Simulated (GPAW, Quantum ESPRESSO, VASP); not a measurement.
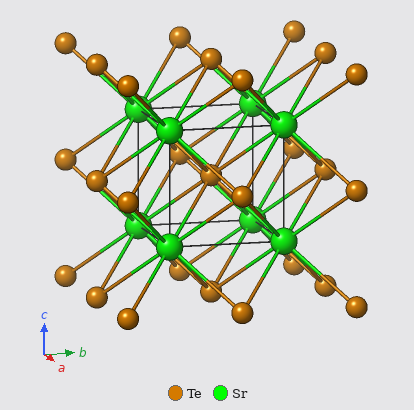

SrTe, caesium chloride (CsCl, B2) type, space group Pm-3m (No. 221), a = 4.088 Å, b = 4.088 Å, c = 4.088 Å, α = 90.00°, β = 90.00°, γ = 90.00° (34.16 Å³/atom). This ball-and-stick model is shown slightly off an axis. The wireframe shows the conventional unit cell. Neighbours across the faces are drawn wherever a bond reaches them. The cell is a structure listed in the Materials Project. It needn't be the stable form of this composition.

The cell was scaled uniformly, at fixed shape and fractional positions, in three programs or potential sets. Alike in all runs: functional PBE; k mesh 7 × 7 × 7 on the run's cell of 2 atoms; occupations fermi-dirac, width 0.05 eV; no spin polarisation; no spin-orbit coupling.

Energies from VASP (PBE potentials, release 64 Te, Sr_sv):

```tsv
volume (Å³/atom)	E − E(lowest point) (meV/atom)
32.107	16.00
32.790	7.03
33.474	1.82
34.157	0.00
34.840	1.23
35.523	5.21
36.206	11.66
```

Q: What equilibrium volume and bulk modulus do these points give?

A: V0 = 34.21 Å³/atom (a0 = 4.090 Å), B0 = 35.5 GPa and B0′ = 4.2. V0 lies 0.2 % above the volume of the cell as given.

The same fit in all programs:

| program | V0 (Å³/atom) | a0 (Å) | B0 (GPa) | B0′ |
| --- | --- | --- | --- | --- |
| VASP (PBE potentials, release 64 Te, Sr_sv) | 34.21 | 4.090 | 35.5 | 4.2 |
| Quantum ESPRESSO (SSSP 1.3 efficiency) | 34.11 | 4.086 | 35.6 | 4.2 |
| GPAW (PAW data 1.2.1) | ? | ? | ? | ? |

Q: What does GPAW (PAW data 1.2.1) give?

A: V0 = 34.20 Å³/atom, a0 = 4.089 Å, B0 = 35.5 GPa and B0′ = 4.2. The other rows span 34.11 to 34.21 Å³/atom and 35.5 to 35.6 GPa.

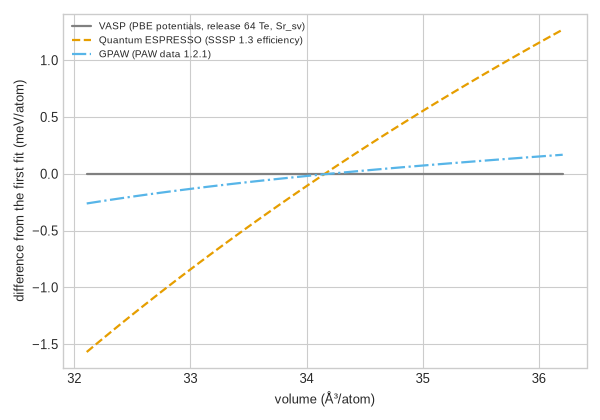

Each fitted curve, counted from its own minimum, less that of VASP (PBE potentials, release 64 Te, Sr_sv). With one functional throughout, the spread comes from potentials, basis sets and numerical settings; B0′ is uncertain by a few tenths over so narrow a range.

Wall times with 2 atoms in the input: PBE equation of state in Quantum ESPRESSO, 2.2 min on one thread of Intel Xeon Platinum 8488C (Sapphire Rapids). The times give a sense of scale. The hosts were shared, so the times are rough. Quantum ESPRESSO was version 7.5.
